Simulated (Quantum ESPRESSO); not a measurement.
## Run report: GaP, relaxation of cell and atoms (part 3 of 3)

The same run, continued: GaP (F-43m, 2 atoms in the cell); Kohn-Sham DFT of a periodic cell, PBE with D3(BJ), PseudoDojo 0.4.1 SR PBE standard, no spin polarisation (Quantum ESPRESSO 7.5); cutoff 1088.45 eV, 8×8×8 k-mesh, fermi-dirac of 0.05 eV. The structure derives from an entry of the Crystallography Open Database.

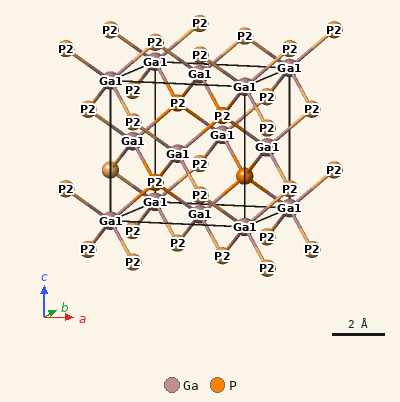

The structure (ball-and-stick view of the cell 4 times as large as that of the calculation, set on its symmetry axes, seen slightly off an axis; neighbours outside the cell are drawn fainter; atoms are numbered from 1 in the order of the input). An atom can appear more than once, as a periodic image.

Output, continued
```
     Using Slab Decomposition

     bravais-lattice index     =            0
     lattice parameter (alat)  =       7.2832  a.u.
     unit-cell volume          =     273.5294 (a.u.)^3
     number of atoms/cell      =            2
     number of atomic types    =            2
     number of electrons       =        18.00
     number of Kohn-Sham states=           15
     kinetic-energy cutoff     =      80.0000  Ry
     charge density cutoff     =     320.0000  Ry
     scf convergence threshold =      4.0E-12
     mixing beta               =       0.5000
     number of iterations used =            8  plain     mixing
     press convergence thresh. =      3.0E-01
     Exchange-correlation= PBE
                           (   1   4   3   4   0   0   0)

     celldm(1)=   7.283166  celldm(2)=   0.000000  celldm(3)=   0.000000
     celldm(4)=   0.000000  celldm(5)=   0.000000  celldm(6)=   0.000000

     crystal axes: (cart. coord. in units of alat)
               a(1) = (   0.000000   0.707410   0.707410 )
               a(2) = (   0.707410   0.000000   0.707410 )
               a(3) = (   0.707410   0.707410   0.000000 )

     reciprocal axes: (cart. coord. in units 2 pi/alat)
               b(1) = ( -0.706804  0.706804  0.706804 )
               b(2) = (  0.706804 -0.706804  0.706804 )
               b(3) = (  0.706804  0.706804 -0.706804 )

     PseudoPot. # 1 for Ga read from file:
     Ga.upf
     Pseudo is Norm-conserving + core correction, Zval = 13.0
     Generated using ONCVPSP code by D. R. Hamann
     Using radial grid of 1902 points,  6 beta functions with:
                l(1) =   0
                l(2) =   0
                l(3) =   1
                l(4) =   1
                l(5) =   2
                l(6) =   2

     PseudoPot. # 2 for P  read from file:
     P.upf
     Pseudo is Norm-conserving + core correction, Zval =  5.0
     Generated using ONCVPSP code by D. R. Hamann
     Using radial grid of 1298 points,  6 beta functions with:
                l(1) =   0
                l(2) =   0
                l(3) =   1
                l(4) =   1
                l(5) =   2
                l(6) =   2

     atomic species   valence    mass     pseudopotential
     Ga               13.00    69.72300     Ga( 1.00)
     P                 5.00    30.97380     P ( 1.00)

     24 Sym. Ops. (no inversion) found

   Cartesian axes

     site n.     atom                  positions (alat units)
         1        Ga     tau(   1) = (  -0.0000000  -0.0000000   0.0000000  )
         2        P      tau(   2) = (   1.0611148   1.0611148   1.0611148  )

     --------------------------------------------
     DFT-D3 Dispersion Correction (3-body terms):
     --------------------------------------------
       Reference C6 values for interpolation:

         atom   Coordination number   C6
         P          0.000           383.38
         P          0.995           361.25
         P          2.010           351.11
         P          2.986           303.38
         Ga         0.000           967.50
         Ga         0.960           843.30
         Ga         1.931           515.75
         Ga         2.923           344.63

       Values used:

         atom   Coordination number  R0_AB[au]  C6      C8
         Ga         4.318            3.740    344.63  38742.75
         P          4.255            3.309    303.38  16807.02

         Molecular C6 ( Ry / a.u.^6 ) =      1294.24

     number of k points=    29  Fermi-Dirac smearing, width (Ry)=  0.0037
                       cart. coord. in units 2pi/alat
        k(    1) = (   0.0000000   0.0000000   0.0000000), wk =   0.0039062
        k(    2) = (   0.0883505   0.0883505  -0.0883505), wk =   0.0312500
        k(    3) = (   0.1767010   0.1767010  -0.1767010), wk =   0.0312500
        k(    4) = (   0.2650514   0.2650514  -0.2650514), wk =   0.0312500
        k(    5) = (  -0.3534019  -0.3534019   0.3534019), wk =   0.0156250
        k(    6) = (   0.1767010   0.0000000  -0.0000000), wk =   0.0234375
        k(    7) = (   0.2650514   0.0883505  -0.0883505), wk =   0.0937500
        k(    8) = (   0.3534019   0.1767010  -0.1767010), wk =   0.0937500
        k(    9) = (  -0.2650514  -0.4417524   0.4417524), wk =   0.0937500
        k(   10) = (  -0.1767010  -0.3534019   0.3534019), wk =   0.0937500
        k(   11) = (  -0.0883505  -0.2650514   0.2650514), wk =   0.0937500
        k(   12) = (  -0.0000000  -0.1767010   0.1767010), wk =   0.0468750
        k(   13) = (   0.3534019   0.0000000  -0.0000000), wk =   0.0234375
        k(   14) = (   0.4417524   0.0883505  -0.0883505), wk =   0.0937500
        k(   15) = (  -0.1767010  -0.5301029   0.5301029), wk =   0.0937500
        k(   16) = (  -0.0883505  -0.4417524   0.4417524), wk =   0.0937500
        k(   17) = (  -0.0000000  -0.3534019   0.3534019), wk =   0.0468750
        k(   18) = (   0.5301029   0.0000000  -0.0000000), wk =   0.0234375
        k(   19) = (  -0.0883505  -0.6184533   0.6184533), wk =   0.0937500
        k(   20) = (  -0.0000000  -0.5301029   0.5301029), wk =   0.0468750
        k(   21) = (  -0.7068038  -0.0000000   0.0000000), wk =   0.0117188
        k(   22) = (   0.3534019   0.1767010  -0.0000000), wk =   0.0937500
        k(   23) = (  -0.2650514  -0.4417524   0.6184533), wk =   0.1875000
        k(   24) = (  -0.1767010  -0.3534019   0.5301029), wk =   0.0937500
        k(   25) = (  -0.1767010  -0.5301029   0.7068038), wk =   0.0937500
        k(   26) = (  -0.0883505  -0.4417524   0.6184533), wk =   0.1875000
        k(   27) = (   0.0000000  -0.3534019   0.5301029), wk =   0.0937500
        k(   28) = (  -0.7068038   0.1767010  -0.0000000), wk =   0.0468750
        k(   29) = (  -0.7068038   0.3534019  -0.0000000), wk =   0.0234375

     Dense  grid:    26469 G-vectors     FFT dimensions: (  45,  45,  45)

     Initial potential from superposition of free atoms

     starting charge      17.9972, renormalised to      18.0000
     Starting wfcs are   13 randomized atomic wfcs +    2 random wfcs

     Self-consistent Calculation

     iteration #  1     ecut=    80.00 Ry     beta= 0.50
     Davidson diagonalization with overlap
     c_bands:  1 eigenvalues not converged
     c_bands:  1 eigenvalues not converged
     c_bands:  1 eigenvalues not converged
     c_bands:  1 eigenvalues not converged
     c_bands:  1 eigenvalues not converged
     c_bands:  1 eigenvalues not converged
     c_bands:  1 eigenvalues not converged
     c_bands:  1 eigenvalues not converged
     c_bands:  1 eigenvalues not converged
     c_bands:  1 eigenvalues not converged
     ethr =  1.00E-06,  avg # of iterations = 17.2

     total energy              =    -166.88960277 Ry
     estimated scf accuracy    <       0.07387869 Ry

     iteration #  2     ecut=    80.00 Ry     beta= 0.50
     Davidson diagonalization with overlap
     ethr =  4.10E-04,  avg # of iterations =  2.0

     total energy              =    -166.90104344 Ry
     estimated scf accuracy    <       0.00646156 Ry

     iteration #  3     ecut=    80.00 Ry     beta= 0.50
     Davidson diagonalization with overlap
     ethr =  3.59E-05,  avg # of iterations =  1.5

     total energy              =    -166.90136845 Ry
     estimated scf accuracy    <       0.00122732 Ry

     iteration #  4     ecut=    80.00 Ry     beta= 0.50
     Davidson diagonalization with overlap
     ethr =  6.82E-06,  avg # of iterations =  1.9

     total energy              =    -166.90142081 Ry
     estimated scf accuracy    <       0.00001341 Ry

     iteration #  5     ecut=    80.00 Ry     beta= 0.50
     Davidson diagonalization with overlap
     ethr =  7.45E-08,  avg # of iterations =  4.0

     total energy              =    -166.90142833 Ry
     estimated scf accuracy    <       0.00000252 Ry

     iteration #  6     ecut=    80.00 Ry     beta= 0.50
     Davidson diagonalization with overlap
     ethr =  1.40E-08,  avg # of iterations =  2.0

     total energy              =    -166.90142891 Ry
     estimated scf accuracy    <       0.00000008 Ry

     iteration #  7     ecut=    80.00 Ry     beta= 0.50
     Davidson diagonalization with overlap
     ethr =  4.28E-10,  avg # of iterations =  2.2

     total energy              =    -166.90142894 Ry
     estimated scf accuracy    <          9.9E-09 Ry

     iteration #  8     ecut=    80.00 Ry     beta= 0.50
     Davidson diagonalization with overlap
     ethr =  5.50E-11,  avg # of iterations =  2.1

     total energy              =    -166.90142894 Ry
     estimated scf accuracy    <          3.8E-09 Ry

     iteration #  9     ecut=    80.00 Ry     beta= 0.50
     Davidson diagonalization with overlap
     ethr =  2.12E-11,  avg # of iterations =  2.0

     total energy              =    -166.90142894 Ry
     estimated scf accuracy    <          5.7E-12 Ry

     iteration # 10     ecut=    80.00 Ry     beta= 0.50
     Davidson diagonalization with overlap
     ethr =  1.00E-13,  avg # of iterations =  3.9

     total energy              =    -166.90142894 Ry
     estimated scf accuracy    <          1.6E-11 Ry

     iteration # 11     ecut=    80.00 Ry     beta= 0.50
     Davidson diagonalization with overlap
     ethr =  1.00E-13,  avg # of iterations =  2.0

     End of self-consistent calculation

          k = 0.0000 0.0000 0.0000 (  3287 PWs)   bands (ev):

    -6.9662  -6.9662  -6.9662  -6.8693  -6.8693  -4.8870   7.5961   7.5961
     7.5961   9.4038  11.4876  11.4876  11.4876  16.4032  17.3248

          k = 0.0884 0.0884-0.0884 (  3317 PWs)   bands (ev):

    -6.9798  -6.9616  -6.9616  -6.8693  -6.8693  -4.6851   5.9676   7.3673
     7.3673  10.0356  11.8359  11.8359  12.0626  16.7200  16.7200

          k = 0.1767 0.1767-0.1767 (  3317 PWs)   bands (ev):

    -7.0096  -6.9516  -6.9516  -6.8680  -6.8680  -4.1132   3.7239   6.9359
     6.9359   9.7467  12.3405  12.3405  13.9359  16.5438  16.5438

          k = 0.2651 0.2651-0.2651 (  3305 PWs)   bands (ev):

    -7.0364  -6.9441  -6.9441  -6.8641  -6.8641  -3.3158   1.8355   6.6016
     6.6016   9.3923  12.3862  12.3862  15.6094  17.4385  17.7302

          k =-0.3534-0.3534 0.3534 (  3316 PWs)   bands (ev):

    -7.0469  -6.9418  -6.9418  -6.8617  -6.8617  -2.8277   0.9729   6.4813
     6.4813   9.2633  12.3156  12.3156  15.8819  18.4709  19.2134

          k = 0.1767 0.0000-0.0000 (  3307 PWs)   bands (ev):

    -6.9885  -6.9571  -6.9571  -6.8733  -6.8661  -4.6181   6.0448   6.9510
     6.9510  10.5650  11.0935  12.4283  12.4283  15.6888  17.5674

          k = 0.2651 0.0884-0.0884 (  3311 PWs)   bands (ev):

    -7.0120  -6.9487  -6.9467  -6.8764  -6.8631  -4.1684   4.3184   6.4655
     6.4968  10.5333  11.5075  13.1592  13.2815  15.6202  17.5721

          k = 0.3534 0.1767-0.1767 (  3300 PWs)   bands (ev):

    -7.0355  -6.9422  -6.9381  -6.8745  -6.8602  -3.4280   2.4168   5.9231
     6.1764  10.3224  12.0205  13.2720  13.9986  17.2381  18.4262

          k =-0.2651-0.4418 0.4418 (  3300 PWs)   bands (ev):

    -7.0483  -6.9394  -6.9352  -6.8685  -6.8605  -2.7489   1.1668   5.4907
     6.1701  10.1750  12.0790  12.9900  15.5931  17.7238  19.2160

          k =-0.1767-0.3534 0.3534 (  3301 PWs)   bands (ev):

    -7.0443  -6.9398  -6.9376  -6.8658  -6.8644  -2.9252   1.4642   5.3373
     6.4385  10.2448  12.2697  12.7626  15.6175  17.2778  18.0450

          k =-0.0884-0.2651 0.2651 (  3319 PWs)   bands (ev):

    -7.0250  -6.9455  -6.9437  -6.8715  -6.8645  -3.6984   3.0174   5.5394
     6.8955  10.5042  12.5122  12.5123  14.0033  15.8336  18.1450

          k =-0.0000-0.1767 0.1767 (  3323 PWs)   bands (ev):

    -6.9990  -6.9562  -6.9521  -6.8721  -6.8665  -4.3592   4.8253   6.2533
     7.3274  10.6072  11.9058  11.9892  13.1910  15.7752  17.0220

          k = 0.3534 0.0000-0.0000 (  3327 PWs)   bands (ev):

    -7.0328  -6.9346  -6.9346  -6.8852  -6.8585  -3.8524   3.9233   5.9185
     5.9185   9.7827  11.3150  14.3383  14.3383  15.3808  18.2680

          k = 0.4418 0.0884-0.0884 (  3311 PWs)   bands (ev):

    -7.0511  -6.9267  -6.9240  -6.8886  -6.8553  -3.2217   2.6430   5.1981
     5.5860   9.9205  11.2500  14.2949  14.9163  17.3719  18.9874

          k =-0.1767-0.5301 0.5301 (  3295 PWs)   bands (ev):

    -7.0584  -6.9278  -6.9199  -6.8836  -6.8566  -2.5064   1.4744   4.3696
     5.5699  10.0598  12.5207  14.1801  14.6545  18.4227  19.3053

          k =-0.0884-0.4418 0.4418 (  3290 PWs)   bands (ev):

    -7.0542  -6.9324  -6.9229  -6.8747  -6.8637  -2.3787   1.3081   3.9329
     5.8711  10.3250  13.2433  14.1744  15.1596  16.8471  17.2542

          k =-0.0000-0.3534 0.3534 (  3310 PWs)   bands (ev):

    -7.0417  -6.9375  -6.9328  -6.8706  -6.8673  -3.0133   2.1933   4.2099
     6.3974  10.7629  13.2905  13.4431  13.8775  15.8905  18.6546

          k = 0.5301 0.0000-0.0000 (  3310 PWs)   bands (ev):

    -7.0693  -6.9113  -6.9113  -6.8988  -6.8509  -2.7314   1.9463   5.1801
     5.1801   9.2428  10.1220  16.5224  16.5224  17.4020  19.2750

          k =-0.0884-0.6185 0.6185 (  3297 PWs)   bands (ev):

    -7.0750  -6.9112  -6.9063  -6.8972  -6.8509  -2.1466   1.1882   4.4591
     5.0935   9.4990  10.4626  16.4173  16.7561  18.7469  19.5338

          k =-0.0000-0.5301 0.5301 (  3302 PWs)   bands (ev):

    -7.0671  -6.9209  -6.9103  -6.8880  -6.8571  -1.9673   1.0594   3.6691
     5.3476   9.7874  12.3943  15.8273  15.8480  16.8848  17.9534

          k =-0.7068-0.0000 0.0000 (  3306 PWs)   bands (ev):

    -7.0829  -6.9047  -6.9014  -6.9014  -6.8477  -1.9316   0.8509   4.9196
     4.9196   9.2552   9.4226  18.1634  18.1634  18.7689  19.9132

          k = 0.3534 0.1767-0.0000 (  3314 PWs)   bands (ev):

    -7.0326  -6.9397  -6.9358  -6.8799  -6.8602  -3.6267   3.2500   5.2062
     6.3307  10.8852  11.6848  13.0219  14.1209  16.1315  18.6634

          k =-0.2651-0.4418 0.6185 (  3301 PWs)   bands (ev):

    -7.0479  -6.9361  -6.9268  -6.8777  -6.8603  -2.8758   1.9007   4.5663
     5.8795  11.0650  12.0441  13.2862  14.7102  17.1442  19.1028

          k =-0.1767-0.3534 0.5301 (  3298 PWs)   bands (ev):

    -7.0535  -6.9356  -6.9237  -6.8741  -6.8619  -2.4231   1.1874   4.4096
     5.6675  11.0477  11.8985  14.0453  15.5046  16.5033  19.5495

          k =-0.1767-0.5301 0.7068 (  3311 PWs)   bands (ev):

    -7.0627  -6.9224  -6.9140  -6.8904  -6.8545  -2.5830   1.7789   4.5412
     5.1132  10.4291  11.0706  14.1454  16.4931  17.6210  19.9137

          k =-0.0884-0.4418 0.6185 (  3298 PWs)   bands (ev):

    -7.0633  -6.9266  -6.9107  -6.8850  -6.8586  -2.0605   1.1807   3.8899
     4.9288  10.8261  12.4728  13.8029  15.7413  17.2474  19.8474

          k = 0.0000-0.3534 0.5301 (  3293 PWs)   bands (ev):

    -7.0571  -6.9321  -6.9151  -6.8793  -6.8626  -2.2432   1.3823   3.7378
     5.2850  11.2154  13.0846  13.1896  15.6797  16.4919  18.2367

          k =-0.7068 0.1767-0.0000 (  3308 PWs)   bands (ev):

    -7.0741  -6.9139  -6.9067  -6.8932  -6.8529  -1.8867   0.9469   4.4399
     4.5142  10.3677  10.5390  16.0818  16.1763  19.0752  19.4402

          k =-0.7068 0.3534-0.0000 (  3268 PWs)   bands (ev):

    -7.0637  -6.9279  -6.9073  -6.8838  -6.8606  -1.8403   1.0572   4.0290
     4.1851  12.3001  12.4532  13.6975  13.7481  19.1706  19.4066

     the Fermi energy is     8.3874 ev

!    total energy              =    -166.90142894 Ry
     estimated scf accuracy    <          1.1E-13 Ry
     smearing contrib. (-TS)   =      -0.00000000 Ry
     internal energy E=F+TS    =    -166.90142894 Ry

     The total energy is F=E-TS. E is the sum of the following terms:
     one-electron contribution =     -76.66187112 Ry
     hartree contribution      =      52.26645034 Ry
     xc contribution           =     -46.02565166 Ry
     ewald contribution        =     -96.43628763 Ry
     DFT-D3 Dispersion         =      -0.04406887 Ry

     convergence has been achieved in  11 iterations

     Forces acting on atoms (cartesian axes, Ry/au):

     atom    1 type  1   force =    -0.00000000   -0.00000000    0.00000000
     atom    2 type  2   force =     0.00000000    0.00000000   -0.00000000

     Total force =     0.000000     Total SCF correction =     0.000000

     Computing stress (Cartesian axis) and pressure

          total   stress  (Ry/bohr**3)                   (kbar)     P=        0.11
   0.00000074  -0.00000000   0.00000000            0.11       -0.00        0.00
  -0.00000000   0.00000074  -0.00000000           -0.00        0.11       -0.00
   0.00000000  -0.00000000   0.00000074            0.00       -0.00        0.11

=------------------------------------------------------------------------------=
   JOB DONE.
=------------------------------------------------------------------------------=
```

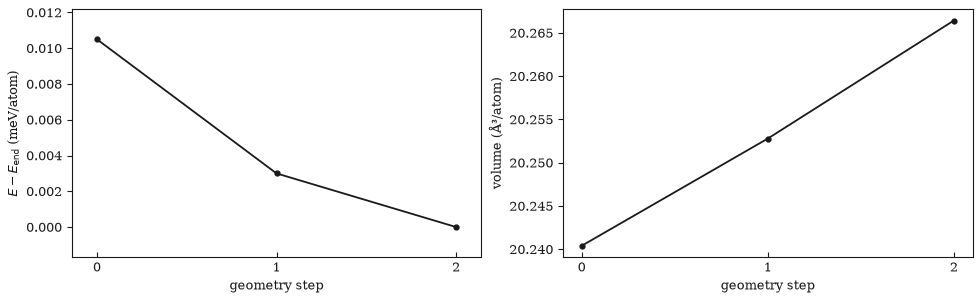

Progress of the relaxation, step by step (steps are counted from 0). The energy falls by next to nothing (0.0 meV per atom) in 2 geometry steps. All forces vanish by symmetry, so only the cell relaxes. No atom moves by more than 0.005 Å relative to the cell. Cell: a = b = c 5.450 → 5.453 Å (0.0 %). Volume +0.1 %. The space group stays F-43m (No. 216).

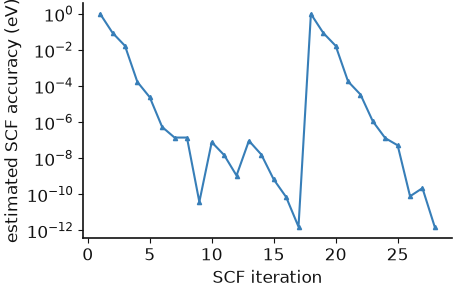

Convergence of the self-consistent field: estimated SCF accuracy against the iteration. The field takes 28 iterations in all.

This output came from the following input.

Input
```
&CONTROL
  calculation = 'vc-relax'
  prefix = 'pwscf'
  outdir = './tmp'
  pseudo_dir = './pseudo'
  tprnfor = .true.
  tstress = .true.
  disk_io = 'low'
  nstep = 40
  forc_conv_thr = 0.0004
  etot_conv_thr = 1d-05
/
&SYSTEM
  ibrav = 0
  nat = 2
  ntyp = 2
  ecutwfc = 80
  nbnd = 15
  occupations = 'smearing'
  smearing = 'fd'
  degauss = 0.00367493
  vdw_corr = 'grimme-d3'
  dftd3_version = 4
/
&ELECTRONS
  conv_thr = 4d-10
  electron_maxstep = 120
  mixing_beta = 0.5
/
&IONS
  ion_dynamics = 'bfgs'
/
&CELL
  cell_dynamics = 'bfgs'
  press = 0
  press_conv_thr = 0.3
/
ATOMIC_SPECIES
Ga    69.7230 Ga.upf
P     30.9738 P.upf
CELL_PARAMETERS angstrom
   0.0000000000    2.7252500000    2.7252500000
   2.7252500000    0.0000000000    2.7252500000
   2.7252500000    2.7252500000    0.0000000000
ATOMIC_POSITIONS crystal
Ga     0.0000000000    0.0000000000    0.0000000000
P      0.7500000000    0.7500000000    0.7500000000
K_POINTS automatic
8 8 8 0 0 0
```

Launched with:
```bash
OMP_NUM_THREADS=1 pw.x -in pw.in > pw.out
```

Key numbers

```tsv
quantity	value
outcome	converged
space group (tolerance 0.01 Å)	F-43m (216)
electrons treated	18
free energy	−2270.8096 eV
Fermi energy	8.387 eV
gap on the k-point mesh	1.65 eV
pressure	0.01 GPa
final volume	40.53 Å³
largest force (length of the vector) at the end	under 0.001 eV/Å
final cell	a = 3.856 Å, b = 3.856 Å, c = 3.856 Å, α = 60.00°, β = 60.00°, γ = 60.00°
hardware	1 thread of Arm Neoverse V1, 24 GiB of memory available, shared host
wall time	96 s
peak memory	0.08 GiB
```
